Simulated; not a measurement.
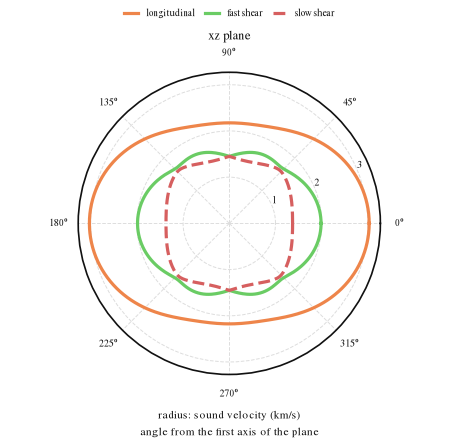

How it was computed, with an electronic-structure code: elastic stress-strain coefficients at zero temperature from small strains of the given cell, Voigt order xx yy zz yz xz xy, Cartesian axes of the cell vectors; plane waves with PAW datasets, Γ-centred k mesh. Level: PBEsol, no spin polarisation.

- wave cutoff: 420 eV
- k mesh: 12×12×6
- occupations: Fermi–Dirac
- smearing width: 0.15 eV
- ions: relaxed
- strain amplitude: 0.005

The given structure:
```yaml
crystal:
  lattice:
    - [3.87187, 0.00000, 0.00000]
    - [-1.93593, 3.35314, 0.00000]
    - [0.00000, 0.00000, 6.63039]
  atoms:
    - { symbol: Hf, position: [0.00000, 0.00000, 0.00000] }
    - { symbol: Te, position: [0.33333, 0.66667, 0.26938] }
    - { symbol: Te, position: [0.66667, 0.33333, 0.73062] }
```

Sound velocities against the direction of travel in the xz plane, from the elastic constants and the density for HfTe₂, space group P-3m1 (No. 164).

Along x the longitudinal wave runs at 3.03 km/s and the transverse ones at 1.99 and 1.37 km/s; along y the longitudinal wave runs at 3.04 km/s and the transverse ones at 1.93 and 1.43 km/s; along z the longitudinal wave runs at 2.18 km/s and the transverse ones at 1.45 and 1.45 km/s; along x + y they run at 3.03, 1.96 and 1.40 km/s (density 8.37 g/cm³). Over all directions E runs from 37 to 75 GPa, a ratio of 2.0. E is 70 GPa along x, 70 GPa along y and 37 GPa along z, and 42 GPa along the body diagonal x + y + z. The Hill averages are K = 28 GPa and G = 22 GPa, Poisson's ratio 0.18; K/G = 1.25, below Pugh's empirical 1.75, a sign of brittle behaviour.

Caveats: metal sensitive to the k mesh.

Timing: the PBEsol elastic-constant run behind this (3 atoms in its input) took 13 min of wall time on one thread of Arm Neoverse V2, with a peak memory of 0.86 GiB. Launch command: `dft run input.yaml --threads 1 --pin off --max-ram 4096MiB --backend cpu --events-out ev --progress --plain --runs-dir out`. The host was shared, so the time is rough. The program was a development build.
